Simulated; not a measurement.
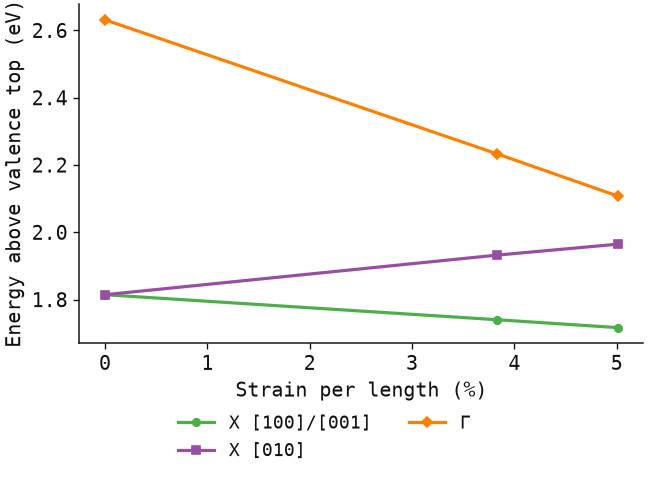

Lowest conduction level at each named k point, counted from the valence-band top at Γ.

System: zincblende AlAs, space group F-43m, 2 atoms in the primitive cell, relaxed with r2SCAN; unstrained, cubic a = 5.678 Å. The cell is strained along y with the other two lengths held; symmetry fixes the atoms. Points keep the names of the unstrained cell; those that the strain makes unlike carry their directions on the cubic axes x, y, z. Computed with an electronic-structure code: r2SCAN, built-in PAW set, no spin polarisation, no spin-orbit coupling, 8×8×8 k mesh, 500 eV cutoff, fixed occupations.

**How does the strain split the X points of the conduction band?**

Unstrained, the X points are equivalent. At +5.01 % the lowest conduction level is 1.72 eV at X [100]/[001] and 1.96 eV at X [010] above the valence top, a splitting of 0.25 eV, or 50 meV for each 1 % of strain on average.

The values:
| strain | X [100]/[001] (eV) | X [010] (eV) | Γ (eV) |
| --- | --- | --- | --- |
| 0 % | 1.81 | 1.81 | 2.63 |
| +3.83 % | 1.74 | 1.93 | 2.23 |
| +5.01 % | 1.72 | 1.96 | 2.11 |

The strain splits the threefold valence top at Γ, and levels count from its highest part. Spin-orbit coupling is left out, which matters for As. The PAW data sets were made with another functional. LDA, GGA and most meta-GGA functionals understate gaps.

Cost: 3 timed runs behind this (r2SCAN single point; inputs of 2 atoms) took 1.9 to 3.2 s of wall time each, on 4 threads of Arm Neoverse V1. Launch command: `dft run input.yaml --threads 4 --pin off --max-ram 5529MiB --backend cpu --events-out ev --progress --plain --runs-dir out`. The hosts were shared with other jobs. The program was a development build.
